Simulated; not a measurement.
## Run report: Zn6S5 (charge +1), geometry relaxation (part 1 of 3)

- system: Zn6S5 (defect cell, 11 atoms in the cell, total charge +1)
- method: DFT PBE, scalar-relativistic, plane waves, PAW, spin-polarised

The structure derives from a Materials Project entry. It belongs to a series of runs on one base structure; here: S vacancy (site b), charge +1, atoms relaxed at the host's cell.

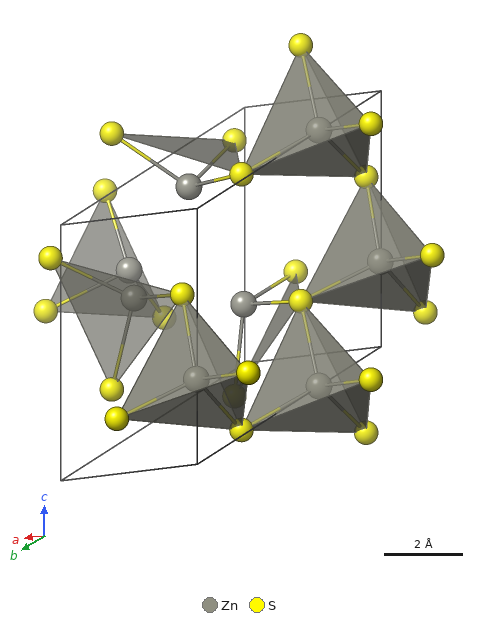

Figure 1. The structure as given in the input (polyhedral view of the cell of the calculation, seen at an oblique angle; polyhedra are completed across the faces of the cell). An atom can appear more than once, as a periodic image.

Key numbers:

- outcome: converged
- electrons treated: 101
- free energy: −24436.4221 eV
- Fermi energy: 6.498 eV
- gap on the k-point mesh: none (metallic)
- net moment of the cell: 0.50 μB
- integrated absolute moment: 0.52 μB
- final volume: 242.04 Å³
- largest force (length of the vector) at the end: 0.007 eV/Å
- hardware: 4 threads of Arm Neoverse V1, 24 GiB of memory available, shared host
- wall time: 26 s (CPU time 98 s)
- peak memory: 0.65 GiB

The cell is charged and computed with a neutralising background, so its energy and pressure depend on the cell and aren't those of a real crystal. The k-point mesh may be coarse for a cell of this size, so the results may not be converged.

Input:
```yaml
crystal:
  lattice:
    - [0.0, 0.0, -6.3046430411]
    - [-5.7661004008, -3.3290596185, 0.0]
    - [1.0e-10, 6.6581192371, 0.0]
  atoms:
    - { symbol: Zn, position: [0.948869756, 0.6666666667, 0.6666666667], spin: 0.25 }
    - { symbol: Zn, position: [1.0070353149, 1.0, 0.3333333333] }
    - { symbol: Zn, position: [1.0070353149, 0.3333333333, 1.0] }
    - { symbol: Zn, position: [0.5108990421, 0.3683689682, 0.3683689682], spin: 0.25 }
    - { symbol: Zn, position: [0.5108990421, 0.6666666667, 0.9649643652], spin: 0.25 }
    - { symbol: Zn, position: [0.5108990421, 0.9649643652, 0.6666666667], spin: 0.25 }
    - { symbol: S, position: [0.6262850032, 1.0, 0.3333333333] }
    - { symbol: S, position: [0.6262850032, 0.3333333333, 1.0] }
    - { symbol: S, position: [0.1255086026, 0.3444020143, 0.3444020143] }
    - { symbol: S, position: [0.1255086026, 0.6666666667, 0.988931319] }
    - { symbol: S, position: [0.1255086026, 0.988931319, 0.6666666667] }
  host:
    lattice:
      - [3.8440669338, 0.0, 0.0]
      - [-1.9220334669, 3.3290596186, 0.0]
      - [0.0, 0.0, 6.3046430411]
    atoms:
      - { symbol: Zn, position: [0.3333333333, 0.6666666667, 0.0002666736] }
      - { symbol: Zn, position: [0.6666666667, 0.3333333333, 0.5002666736] }
      - { symbol: S, position: [0.3333333333, 0.6666666667, 0.3747333264] }
      - { symbol: S, position: [0.6666666667, 0.3333333333, 0.8747333264] }
total_charge: 1
basis:
  ecutwfc: 420
  xc_grid: 2
kpoints:
  mp_grid: { grid: [2, 2, 2], shift: [0.0, 0.0, 0.0] }
hamiltonian:
  xc: pbe
scf:
  occupations: { method: gaussian, width: 0.01 }
output:
  forces: true
  stress: false
  eigenvalues: true
  populations: true
  charged_corrections:
    defect_position: [0.62526667, 0.66666667, 0.66666667]
    epsilon: [[9.0014, 0.0, 0.0], [0.0, 9.0014, 0.0], [0.0, 0.0, 9.607]]
  write_density: true
  write_potential: true
  elf: true
  volumetric_format: npy
magnetization:
  spin_polarized: true
relax:
  adjacent_minimum: "off"
  f_tol: 0.025
  max_steps: 45
```

Launched with:
```bash
dft run input.yaml --threads 4 --pin off --max-ram 10240MiB --backend cpu --events-out ev --progress --plain --runs-dir out
```

What the program printed:
```
Engine: dft, aarch64-unknown-linux-gnu
Pseudopotentials: kind: paw
Pseudopotential: Zn, paw, valence charge 12, recommended cutoff 420 eV (normal), Zn.paw
Pseudopotential: S, paw, valence charge 6, recommended cutoff 420 eV (normal), S.paw
Functional definition: PBE
  parameter kappa = 0.804
  parameter beta = 0.06672455060314922
  exchange = pbe_x(kappa = kappa, mu = beta*pi^2/3)
  correlation = pbe_c(beta = beta)
Crystal: 11 atoms, lattice volume = 242.044 Å³
Basis set: ecut = 420 eV, 4737 PW (Γ), exchange–correlation on 90×90×90 points (8 copies of the dense FFT grid, shifted against one another)
Bands: 62, of which v1, the nominal top of the filled ones, is band 51 counted from 1 (50 counted from 0)
Symmetry: 6 space group operations
Space group: P31m (ITA 157), of the structure as read, at distance tolerance 6.2e-5 Å
Magnetic group: BNS 157.53 (UNI 1283), of the structure as read, at distance tolerance 6.2e-5 Å
k-points: 4 of 8
Non-local potential: Zn, projectors of the file, l = 0: 2, l = 1: 2, l = 2: 3, l = 3: 1
Non-local potential: S, projectors of the file, l = 0: 2, l = 1: 2, l = 2: 2
PAW form: soft (Blöchl's): semilocal exchange-correlation on the pseudo side does not see the compensation charge
PAW one-centre angular grid: Zn, 590 points (default); XC on 64 Gauss nodes
PAW one-centre angular grid: S, 110 points (default); XC on 64 Gauss nodes
Initial density: superposition of atomic densities (chi_scale 0.1, normalization cell, long waves kept (reshape's long-wave potential 0.09 eV rms))
Starting moments: Σ|m| = 1 μB on 4 of 11 sites
Initial wavefunctions: pseudopotential atomic-orbital guess
Functional: x = pbe(κ = 0.804, μ = 0.2195149727645171), c = pbe(β = 0.06672455060314922)
SCF iter   1: F=—  HF=-24437.849417 eV  |F-HF|=—  |Δ(HF+E_count)|=         —  Δρ=4.72e-2 (↑2.63e-2 ↓4.72e-2)  dr2=6.64e0  dr2_m=4.66e-1  M=0.500 μB ∫|m|=0.501 μB  β_m=0.30  ethr=3.10e-3  ⟨swp⟩=7.8  Hψ=2038  notcnv=0  defer=6
preconditioner: auto → Resta (q_TF=auto, 2.358 Å⁻¹)  ε∞=5.7  [insulator: Δε(μ)=0.045 eV  Ē_g=11.079 eV  σ=0.010 eV  W_gap=0.52  n_scr=58 (ndim 8)  ℏωp=24.0 eV  f_vac=0.010  D(μ)=35.50/eV (n_scr^D=586)  ε∞_Penn≈5.7]
spin=Collinear: Resta preconditioning applied to the charge; magnetization (m = ρ↑ − ρ↓) channel mixes plain (no charge-response kernel on spin).
SCF iter   2: F=—  HF=-24436.185219 eV  |F-HF|=—  |Δ(HF+E_count)|=    1.66e0  Δρ=2.62e-2 (↑1.31e-2 ↓2.62e-2)  dr2=1.99e0  dr2_m=2.32e-1  M=0.500 μB ∫|m|=0.501 μB  β_m=0.30  ethr=3.10e-3  ⟨swp⟩=2.0  Hψ=986  notcnv=0  defer=46
preconditioner: auto → Kerker (q_TF=auto, 2.358 Å⁻¹)  [metal: Δε(μ)=0.007 eV  Ē_g=10.406 eV  σ=0.010 eV  W_gap=0.36  n_scr=58 (ndim 8)  ℏωp=24.0 eV  f_vac=0.010  D(μ)=33.71/eV (n_scr^D=526)]
spin=Collinear: Kerker preconditioning applied to the charge; magnetization (m = ρ↑ − ρ↓) channel mixes plain (no charge-response kernel on spin).
SCF iter   3: F=—  HF=-24435.552006 eV  |F-HF|=—  |Δ(HF+E_count)|=   6.33e-1  Δρ=9.68e-3 (↑7.49e-3 ↓9.68e-3)  dr2=2.32e-1  dr2_m=1.16e-1  M=0.500 μB ∫|m|=0.502 μB  β_m=0.30  ethr=1.97e-3  ⟨swp⟩=2.1  Hψ=909  notcnv=0  defer=49
SCF iter   4: F=—  HF=-24435.532404 eV  |F-HF|=—  |Δ(HF+E_count)|=   1.96e-2  Δρ=7.13e-3 (↑7.13e-3 ↓3.89e-3)  dr2=3.27e-2  dr2_m=5.90e-2  M=0.500 μB ∫|m|=0.502 μB  β_m=0.30  ethr=2.30e-4  ⟨swp⟩=2.2  Hψ=932  notcnv=0  defer=49
SCF iter   5: F=—  HF=-24435.538892 eV  |F-HF|=—  |Δ(HF+E_count)|=   6.49e-3  Δρ=5.64e-3 (↑5.64e-3 ↓2.60e-3)  dr2=2.73e-2  dr2_m=3.02e-2  M=0.500 μB ∫|m|=0.504 μB  β_m=0.30  ethr=3.24e-5  ⟨swp⟩=2.0  Hψ=787  notcnv=0  defer=49
SCF iter   6: F=—  HF=-24435.527366 eV  |F-HF|=—  |Δ(HF+E_count)|=   1.15e-2  Δρ=2.85e-3 (↑2.85e-3 ↓2.56e-3)  dr2=3.34e-3  dr2_m=1.56e-2  M=0.500 μB ∫|m|=0.505 μB  β_m=0.30  ethr=2.71e-5  ⟨swp⟩=2.0  Hψ=592  notcnv=0  defer=49
SCF iter   7: F=—  HF=-24435.530459 eV  |F-HF|=—  |Δ(HF+E_count)|=   3.09e-3  Δρ=2.05e-3 (↑1.82e-3 ↓2.05e-3)  dr2=9.70e-4  dr2_m=8.06e-3  M=0.500 μB ∫|m|=0.506 μB  β_m=0.30  ethr=3.31e-6  ⟨swp⟩=2.0  Hψ=854  notcnv=0  defer=49
Mixer restart at iter 7: flushing history
spin-set hold released at iteration 7 (site moments contracting): the magnetisation degrees of freedom join the quasi-Newton model from the next iteration; the mixer history was flushed
SCF iter   8: F=—  HF=-24435.532261 eV  |F-HF|=—  |Δ(HF+E_count)|=   1.80e-3  Δρ=1.61e-3 (↑1.20e-3 ↓1.61e-3)  dr2=9.36e-4  dr2_m=4.20e-3  M=0.500 μB ∫|m|=0.507 μB  β_m=0.65  ethr=9.60e-7  ⟨swp⟩=2.0  Hψ=762  notcnv=0  defer=49
SCF iter   9: F=—  HF=-24435.535103 eV  |F-HF|=—  |Δ(HF+E_count)|=   2.84e-3  Δρ=2.43e-4 (↑2.43e-4 ↓1.96e-4)  dr2=3.33e-4  dr2_m=4.84e-6  M=0.500 μB ∫|m|=0.512 μB  β_m=0.54  ethr=9.26e-7  ⟨swp⟩=2.0  Hψ=892  notcnv=0  defer=49
SCF iter  10: F=—  HF=-24435.534846 eV  |F-HF|=—  |Δ(HF+E_count)|=   2.57e-4  Δρ=1.12e-4 (↑1.12e-4 ↓7.60e-5)  dr2=1.77e-4  dr2_m=3.20e-6  M=0.500 μB ∫|m|=0.512 μB  β_m=0.77  ethr=3.29e-7  ⟨swp⟩=2.0  Hψ=832  notcnv=0  defer=49
SCF iter  11: F=—  HF=-24435.534891 eV  |F-HF|=—  |Δ(HF+E_count)|=   4.51e-5  Δρ=4.03e-5 (↑4.03e-5 ↓3.83e-5)  dr2=4.65e-5  dr2_m=6.55e-8  M=0.500 μB ∫|m|=0.513 μB  β_m=0.88  ethr=1.75e-7  ⟨swp⟩=2.1  Hψ=782  notcnv=0  defer=49
SCF iter  12: F=—  HF=-24435.534911 eV  |F-HF|=—  |Δ(HF+E_count)|=   2.05e-5  Δρ=2.44e-5 (↑2.44e-5 ↓2.28e-5)  dr2=9.90e-6  dr2_m=2.65e-8  M=0.500 μB ∫|m|=0.513 μB  β_m=0.93  ethr=1.55e-8  ⟨swp⟩=16.4  Hψ=5008  notcnv=0
SCF iter  13: F=—  HF=-24435.534915 eV  |F-HF|=—  |Δ(HF+E_count)|=   4.07e-6  Δρ=2.89e-5 (↑2.89e-5 ↓2.84e-5)  dr2=4.84e-6  dr2_m=1.60e-8  M=0.500 μB ∫|m|=0.513 μB  β_m=0.69  ethr=9.80e-9  ⟨swp⟩=11.0  Hψ=4448  notcnv=0
SCF iter  14: F=—  HF=-24435.534912 eV  |F-HF|=—  |Δ(HF+E_count)|=   3.26e-6  Δρ=7.41e-6 (↑7.41e-6 ↓5.84e-6)  dr2=4.75e-7  dr2_m=1.85e-8  M=0.500 μB ∫|m|=0.513 μB  β_m=0.85  ethr=4.79e-9  ⟨swp⟩=10.0  Hψ=4263  notcnv=0
SCF iter  15: F=-24435.534912 eV  HF=-24435.534912 eV  |F-HF|=2.70e-8  |Δ(HF+E_count)|=   1.85e-7  Δρ=2.26e-6 (↑2.26e-6 ↓1.55e-6)  dr2=7.49e-8  dr2_m=1.72e-9  M=0.500 μB ∫|m|=0.513 μB  ethr=4.71e-10  ⟨swp⟩=7.6  Hψ=2962  notcnv=0
SCF 1 converged in 15 iterations: F = -24435.534912 eV  dr2 = 7.49e-8
  greatest PAW one-centre occupation: 0.985 electrons in one spin orbital (limit 2), on the Zn atom at site 5 (counted from 0), in its partial waves of l = 2
relax step   1: F+E_penalty+E_count = -24435.53491234 eV  Δ(F+E_penalty+E_count) = +0.000e0 eV  max|allowed force component| = 1.081e0 eV/Å  Δτ_max = 0.0000 Å  (15 SCF iters, dr2 threshold 1.56e-5 eV, accepted)
Initial density: handed on by an earlier stage of this run
Starting moments: Σ|m| = 1 μB on 4 of 11 sites; this step starts from the density that it was given
Initial wavefunctions: those handed on with the density
iter 1 solved again at ethr=6.71e-4 eV; its pass at ethr=3.10e-3 eV (dr2=6.78e-1 eV) is discarded
SCF iter   1: F=—  HF=-24436.338093 eV  |F-HF|=—  |Δ(HF+E_count)|=         —  Δρ=1.93e-2 (↑5.14e-3 ↓1.93e-2)  dr2=6.82e-1  dr2_m=1.53e-1  M=0.500 μB ∫|m|=0.514 μB  β_m=0.30  ethr=6.71e-4  ⟨swp⟩=1.0  Hψ=2290  notcnv=0  defer=10
preconditioner: auto → Resta (q_TF=auto, 2.358 Å⁻¹)  ε∞=6.7  [insulator: Δε(μ)=0.056 eV  Ē_g=10.081 eV  σ=0.010 eV  W_gap=0.67  n_scr=58 (ndim 8)  ℏωp=24.0 eV  f_vac=0.043  D(μ)=19.28/eV (n_scr^D=216)  ε∞_Penn≈6.7]
spin=Collinear: Resta preconditioning applied to the charge; magnetization (m = ρ↑ − ρ↓) channel mixes plain (no charge-response kernel on spin).
SCF iter   2: F=—  HF=-24436.189983 eV  |F-HF|=—  |Δ(HF+E_count)|=   1.48e-1  Δρ=1.29e-2 (↑3.13e-3 ↓1.29e-2)  dr2=2.78e-1  dr2_m=7.56e-2  M=0.500 μB ∫|m|=0.513 μB  β_m=0.56  ethr=6.71e-4  ⟨swp⟩=2.2  Hψ=570  notcnv=0  defer=10
SCF iter   3: F=—  HF=-24436.107375 eV  |F-HF|=—  |Δ(HF+E_count)|=   8.26e-2  Δρ=2.20e-3 (↑1.15e-3 ↓2.20e-3)  dr2=1.01e-2  dr2_m=2.02e-3  M=0.500 μB ∫|m|=0.513 μB  β_m=0.50  ethr=2.75e-4  ⟨swp⟩=3.0  Hψ=891  notcnv=0  defer=32
SCF iter   4: F=—  HF=-24436.103622 eV  |F-HF|=—  |Δ(HF+E_count)|=   3.75e-3  Δρ=5.84e-4 (↑5.84e-4 ↓4.79e-4)  dr2=1.84e-3  dr2_m=2.72e-4  M=0.500 μB ∫|m|=0.514 μB  β_m=0.75  ethr=9.99e-6  ⟨swp⟩=2.2  Hψ=989  notcnv=0  defer=49
SCF iter   5: F=—  HF=-24436.104920 eV  |F-HF|=—  |Δ(HF+E_count)|=   1.30e-3  Δρ=1.31e-4 (↑1.25e-4 ↓1.31e-4)  dr2=1.57e-4  dr2_m=4.66e-6  M=0.500 μB ∫|m|=0.515 μB  β_m=0.75  ethr=1.82e-6  ⟨swp⟩=2.0  Hψ=849  notcnv=0  defer=49
SCF iter   6: F=—  HF=-24436.104948 eV  |F-HF|=—  |Δ(HF+E_count)|=   2.82e-5  Δρ=1.02e-4 (↑9.68e-5 ↓1.02e-4)  dr2=7.51e-5  dr2_m=1.05e-7  M=0.500 μB ∫|m|=0.515 μB  β_m=0.63  ethr=1.55e-7  ⟨swp⟩=2.0  Hψ=813  notcnv=0  defer=49
SCF iter   7: F=-24436.104927 eV  HF=-24436.104925 eV  |F-HF|=2.42e-6  |Δ(HF+E_count)|=   2.33e-5  Δρ=2.88e-5 (↑2.83e-5 ↓2.88e-5)  dr2=1.81e-5  dr2_m=6.13e-8  M=0.500 μB ∫|m|=0.515 μB  ethr=7.23e-8  ⟨swp⟩=16.0  Hψ=4906  notcnv=0
SCF 2 converged in 7 iterations: F = -24436.104927 eV  dr2 = 1.81e-5
[... from here on the iterations of each SCF are left out, up to the last one ...]
relax step   2: F+E_penalty+E_count = -24436.10492720 eV  Δ(F+E_penalty+E_count) = -5.700e-1 eV  max|allowed force component| = 6.468e-1 eV/Å  Δτ_max = 0.1928 Å  (7 SCF iters, dr2 threshold 7.30e-5 eV, accepted)
preconditioner: auto → Resta (q_TF=auto, 2.358 Å⁻¹)  ε∞=6.5  [insulator: Δε(μ)=0.133 eV  Ē_g=10.199 eV  σ=0.010 eV  W_gap=0.67  n_scr=58 (ndim 8)  ℏωp=24.0 eV  f_vac=0.057  D(μ)=19.28/eV (n_scr^D=216)  ε∞_Penn≈6.5]
spin=Collinear: Resta preconditioning applied to the charge; magnetization (m = ρ↑ − ρ↓) channel mixes plain (no charge-response kernel on spin).
SCF 3 converged in 7 iterations: F = -24436.351672 eV  dr2 = 2.06e-5
relax step   3: F+E_penalty+E_count = -24436.35167232 eV  Δ(F+E_penalty+E_count) = -2.467e-1 eV  max|allowed force component| = 3.122e-1 eV/Å  Δτ_max = 0.2000 Å  (7 SCF iters, dr2 threshold 2.61e-5 eV, accepted)
preconditioner: auto → Resta (q_TF=auto, 2.358 Å⁻¹)  ε∞=6.5  [insulator: Δε(μ)=0.191 eV  Ē_g=10.187 eV  σ=0.010 eV  W_gap=0.67  n_scr=58 (ndim 8)  ℏωp=24.0 eV  f_vac=0.064  D(μ)=19.28/eV (n_scr^D=216)  ε∞_Penn≈6.5]
spin=Collinear: Resta preconditioning applied to the charge; magnetization (m = ρ↑ − ρ↓) channel mixes plain (no charge-response kernel on spin).
SCF 4 converged in 7 iterations: F = -24436.396479 eV  dr2 = 9.90e-6
relax step   4: F+E_penalty+E_count = -24436.39647918 eV  Δ(F+E_penalty+E_count) = -4.481e-2 eV  max|allowed force component| = 1.212e-1 eV/Å  Δτ_max = 0.1310 Å  (7 SCF iters, dr2 threshold 2.27e-5 eV, accepted)
preconditioner: auto → Resta (q_TF=auto, 2.358 Å⁻¹)  ε∞=6.5  [insulator: Δε(μ)=0.215 eV  Ē_g=10.194 eV  σ=0.010 eV  W_gap=0.67  n_scr=58 (ndim 8)  ℏωp=24.0 eV  f_vac=0.067  D(μ)=19.28/eV (n_scr^D=216)  ε∞_Penn≈6.5]
spin=Collinear: Resta preconditioning applied to the charge; magnetization (m = ρ↑ − ρ↓) channel mixes plain (no charge-response kernel on spin).
SCF 5 converged in 8 iterations: F = -24436.408177 eV  dr2 = 2.17e-7
```
